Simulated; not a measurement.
```xyz
3
Lattice="4.5367 0.0000 0.0000 -2.2684 3.9289 0.0000 0.0000 0.0000 2.8073" Properties=species:S:1:pos:R:3 pbc="T T T"
Ti    2.2684    1.3096    1.4036
Ti    0.0000    2.6193    1.4036
Ti    0.0000    0.0000    0.0000
```

Space group P6/mmm; a cell that goes back to a database of computed crystals (as listed there, or changed since), not necessarily the ambient phase; computed pressure about 3 GPa in this cell.

Method: Kohn-Sham DFT of a periodic cell, PBE, built-in PAW.

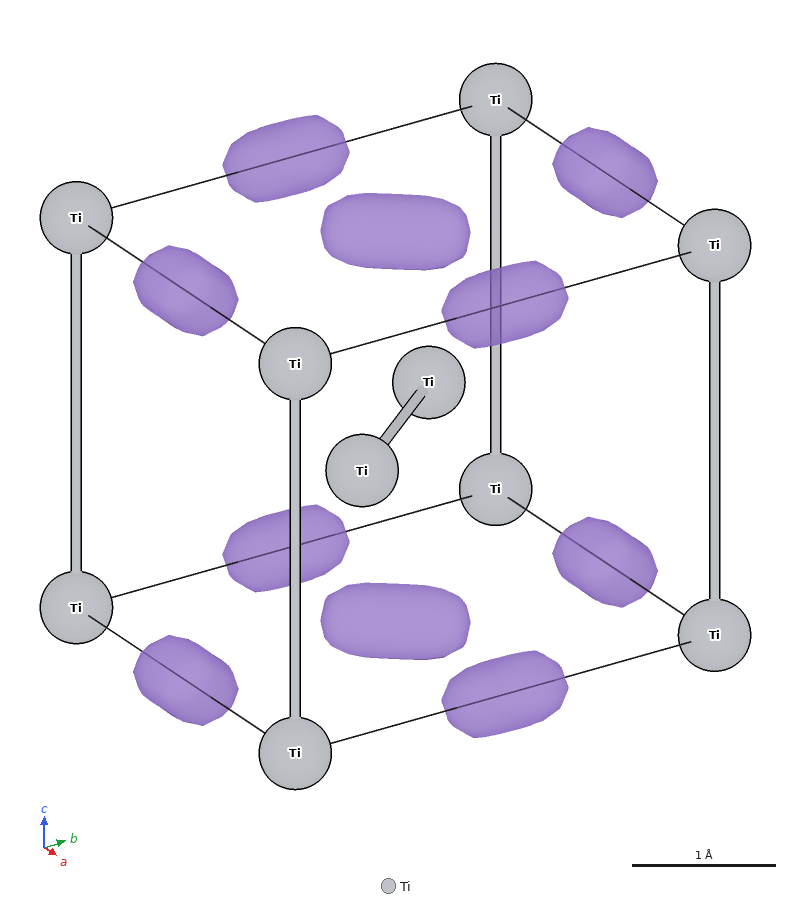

Ti. Isosurface of the electron localisation function at 0.7 (purple), seen slightly off an axis. Core shells and regions of very low density are left out. Sticks mark near contacts.

Where are the electrons localised?

Answer. The ELF exceeds this value in three pockets between the atoms, centred on no nucleus (multi-centre or interstitial), counted in one cell of 3 atoms. Regions shared between cells count once. There are no localised bonds or lone pairs at this value.

Values along some short contacts:
Ti–Ti (2.62 Å): the ELF is about 0.10 at the midpoint (no localised pair shows between them). Ti–Ti (2.81 Å): the ELF is about 0.20 at the midpoint: no localised pair shows between them.

Metal or insulator at this level of theory?

Answer. It is gapless in this calculation (a metal or semimetal).

A run of the PBE single point behind this (3 atoms in its input) needed 2.6 s of wall time on one thread of Intel Xeon at 2.3 GHz, with a peak memory of 0.36 GiB. Command: `dft run input.yaml --threads 1 --pin off --max-ram 3584MiB --backend cpu --events-out ev --progress --plain --runs-dir out`. The host was shared, and the program was a development build.
